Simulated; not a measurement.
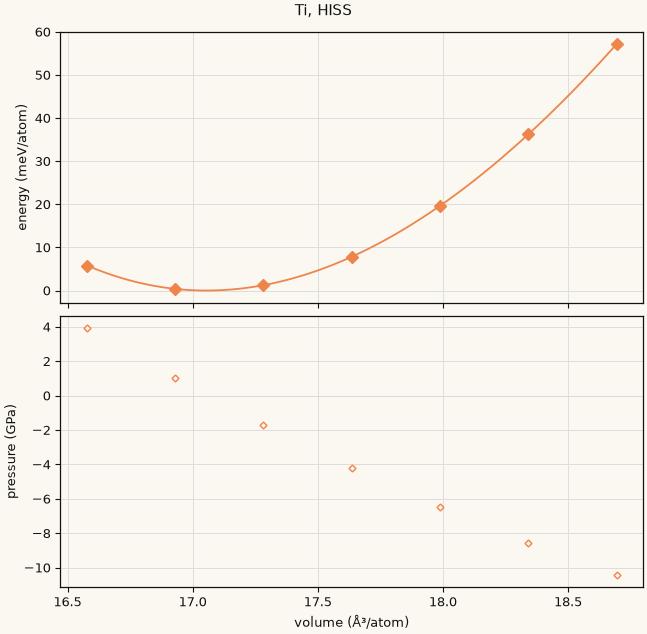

The figure shows the energy and pressure against volume for Ti, space group P6_3/mmc (No. 194).

Cell as given: a = 2.950 Å, b = 2.950 Å, c = 4.680 Å, α = 90.00°, β = 90.00°, γ = 120.00°; 2 atoms.

Calculation: plane-wave DFT, no spin polarisation; energies at scaled volumes of the given cell, shape and fractions fixed, counted from the fit's minimum, third-order Birch-Murnaghan fit. Level: HISS.

- k mesh: 5×5×3
- occupations: Fermi–Dirac
- smearing width: 0.05 eV
- potentials: built-in PAW
- wave cutoff: 420 eV
- density cutoff: 1680 eV

### How stiff is the solid, and where is its volume at rest?

A third-order Birch–Murnaghan fit gives V0 = 17.05 Å³/atom, B0 = 134 GPa and B′ = 3.5.

### How does the pressure vary with volume?

It falls from 3.91 GPa at volume 16.58 Å³/atom to −10.41 GPa at 18.69 Å³/atom, and changes sign near 17.06 Å³/atom.

Note: coarse k mesh; the atomic fractions, and in a volume scan the shape, are frozen while scaling, which makes layered, chain and framework solids too stiff.

The computed values:

```json
{"volume (Å³/atom)": "16.58", "energy (meV/atom)": "5.80", "pressure (GPa)": "3.91"}
{"volume (Å³/atom)": "16.93", "energy (meV/atom)": "0.40", "pressure (GPa)": "1.00"}
{"volume (Å³/atom)": "17.28", "energy (meV/atom)": "1.24", "pressure (GPa)": "-1.73"}
{"volume (Å³/atom)": "17.64", "energy (meV/atom)": "7.83", "pressure (GPa)": "-4.22"}
{"volume (Å³/atom)": "17.99", "energy (meV/atom)": "19.66", "pressure (GPa)": "-6.49"}
{"volume (Å³/atom)": "18.34", "energy (meV/atom)": "36.25", "pressure (GPa)": "-8.55"}
{"volume (Å³/atom)": "18.69", "energy (meV/atom)": "57.15", "pressure (GPa)": "-10.41"}
```

The HISS equation of state behind this (2 atoms in its input) took 87 s of wall time on 2 threads of AMD EPYC 7B13 (Zen 3). The host was shared, and the program was a development build.
